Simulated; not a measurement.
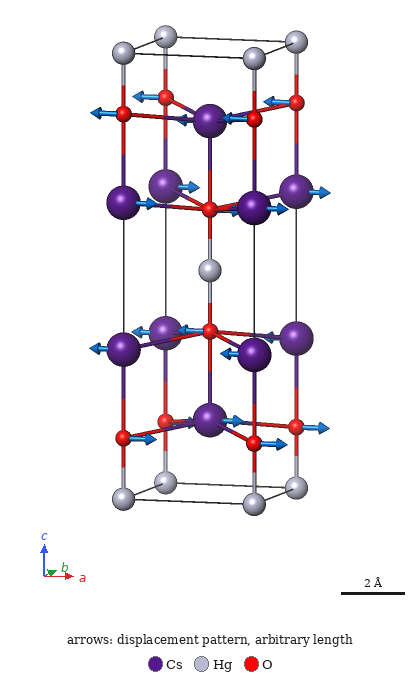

The lowest optical mode of crystalline Cs2HgO2, space group I4/mmm (No. 139), at the zone centre. The blue arrows give the relative displacements of the atoms. The picture is a ball-and-stick view of the conventional cell (2 times the calculation's cell), seen slightly off an axis. Lengths and directions refer to the drawn axes.

Method: DFT PBEsol, scalar-relativistic, plane waves, PAW.

Input file:
```yaml
crystal:
  lattice:
    - [-2.1922743446, 2.1922743446, 7.1732580738]
    - [2.1922743446, -2.1922743446, 7.1732580738]
    - [2.1922743446, 2.1922743446, -7.1732580738]
  atoms:
    - { symbol: Cs, position: [0.3352983527, 0.3352983527, 0.0] }
    - { symbol: Cs, position: [0.6647016473, 0.6647016473, 0.0] }
    - { symbol: Hg, position: [0.0, 0.0, 0.0] }
    - { symbol: O, position: [0.1365761996, 0.1365761996, 0.0] }
    - { symbol: O, position: [0.8634238004, 0.8634238004, 0.0] }
basis:
  ecutwfc: 420
kpoints:
  mp_grid: { grid: [10, 10, 10] }
hamiltonian:
  xc: pbesol
scf:
  occupations: { method: gaussian, width: 0.05 }
output:
  eigenvalues: true
phonons:
  method: fd
  supercell: [1, 1, 1]
  amplitude: 0.02
  eigenvectors: true
  dielectric: false
```

Launched with:
```bash
dft run input.yaml --threads 2 --pin off --max-ram 5120MiB --backend cpu --events-out ev --progress --plain --runs-dir out
```

Frequencies are those without the non-analytic (LO–TO) term.

Is the structure stable against all modes at this point?

Yes: this softest mode has a real frequency, and so have all others here. That speaks for this wave vector alone: the rest of the zone wasn't checked in this run. This is the E_g mode (doubly degenerate; one member of the set is drawn) at 1.46 THz, the lowest optical level, Raman-active by symmetry. The Hg atoms stay at rest; all motion is along a; atoms of one kind move against one another, with no net shift of any sublattice; it mainly bends the Cs–O, Hg–O bonds; the kinetic energy is shared as Cs 84 %, O 16 %.

Cost: the PBEsol phonon run behind this took 2 min of wall time on 2 threads of Intel Xeon 6975P-C (Granite Rapids), with a peak memory of 1.3 GiB. The host was shared with other jobs. The program was a development build.
